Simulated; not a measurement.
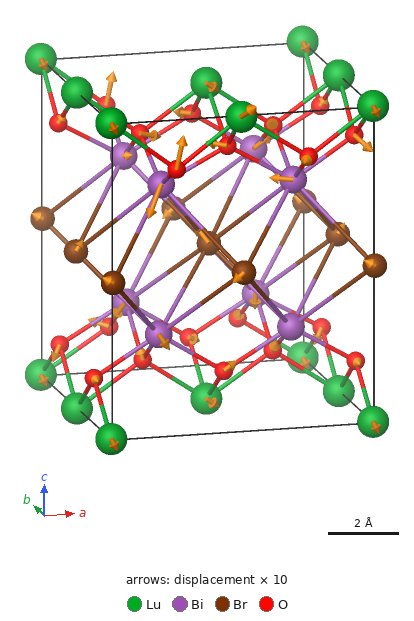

This is a relaxation of crystalline LuBi2BrO4 (set up in P1). The starting structure is drawn; orange arrows show the displacements, 10 times their true length.

The picture is a ball-and-stick view of the cell of the calculation, seen slightly off an axis.

All numbers below come from DFT PBE, scalar-relativistic, plane waves, PAW. Settings: plane-wave cutoff 420 eV; k-point mesh 2 × 2 × 2; occupations gaussian; smearing width 0.02 eV; mesh shifted by (0.5, 0.5, 0.5); no spin polarisation; atoms relaxed in a fixed cell; force threshold 0.03 eV/Å; at most 25 steps.

What did the optimiser do to the structure, and how much energy did it gain?

Answer. The atom that moves furthest is a Bi atom (0.11 Å along [−2 −2 −3]). By element the largest moves are Bi 0.11 Å, O 0.10 Å, Lu 0.09 Å, Br 0.07 Å. The lattice vectors keep their values. Among the contacts that change: Lu–O 2.247 → 2.367 Å, Lu–O 2.477 → 2.369 Å, Bi–O 2.349 → 2.248 Å, Bi–Br 3.612 → 3.513 Å. Among the angles between lasting bonds that change: Bi–O–Bi 126.4° → 119.6°, O–Bi–O 81.6° → 75.4°, O–Bi–O 124.9° → 119.6°. The space group (tolerance 0.01 Å) goes from P1 (No. 1) to P4/mmm (No. 123). The energy falls by 0.551 eV per cell of the calculation in 3 accepted moves (4 points after the start). The largest force component goes from 1.4 to 0.0016 eV/Å. 1 step only repeated the SCF at the same geometry.

Timing: the PBE relaxation behind this (32 atoms in its input) took 80 s (wall time) on 8 threads of Arm Neoverse V1, with a peak memory of 2.4 GiB. The command was `dft run input.yaml --threads 8 --pin off --max-ram 14336MiB --backend cpu --events-out ev --progress --plain --runs-dir out`. The host was shared, and the program was a development build.
